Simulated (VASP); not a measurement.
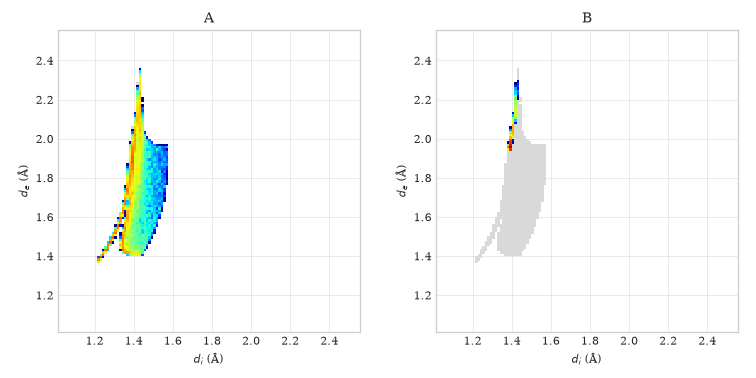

Fingerprint plots of the Hirshfeld surface computed for one C2 unit (covalently bonded non-metal atoms) in YbC₂ (I4/mmm), each panel colouring one kind of contact over the whole plot in grey. The kinds are C···C, C···Yb, in shuffled order.

The surface is where the fragment's share of the procrystal density (the sum of the densities of spherically averaged neutral Hartree-Fock atoms) equals one half. d_i and d_e are the distances from the surface to the nearest nucleus inside and outside. From Rb on the atoms have core potentials, so only their outer electrons count.

Origin of the cell: a cell listed in the Materials Project, as set up for an electronic-structure calculation.

Space group I4/mmm (No. 139). a = 3.816 Å, b = 3.816 Å, c = 6.428 Å, α = 90.00°, β = 90.00°, γ = 90.00°
```json
{"atom": "Yb", "site": "2a", "symmetry": "4/mmm", "x": "0.0000", "y": "0.0000", "z": "0.0000"}
{"atom": "C", "site": "4e", "symmetry": "4mm", "x": "0.0000", "y": "0.0000", "z": "0.4019"}
```

Which panel shows which contact, and what share of the surface does each take?

Answer. A: C···Yb, 92 % of the area, smallest d_i + d_e about 2.6 Å. B: C···C, 8 % of the area, smallest d_i + d_e about 3.3 Å.

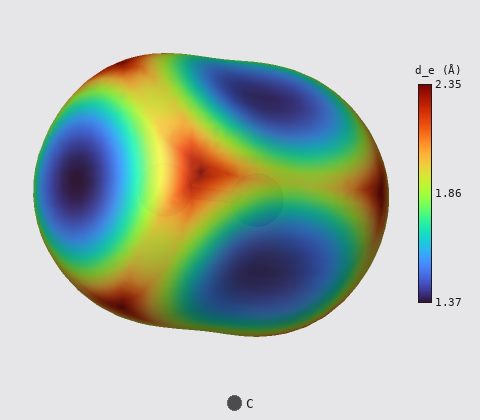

Hirshfeld surface computed for one C2 unit (covalently bonded non-metal atoms) in YbC2 (I4/mmm), coloured by d_e.

Timing: the PBE single point behind this (3 atoms in its input) took 9.3 min on one MPI rank of Intel Xeon Platinum 8488C (Sapphire Rapids). The command was `mpirun -np 1 vasp_std > vasp.out`. The host was shared, so the time is rough.
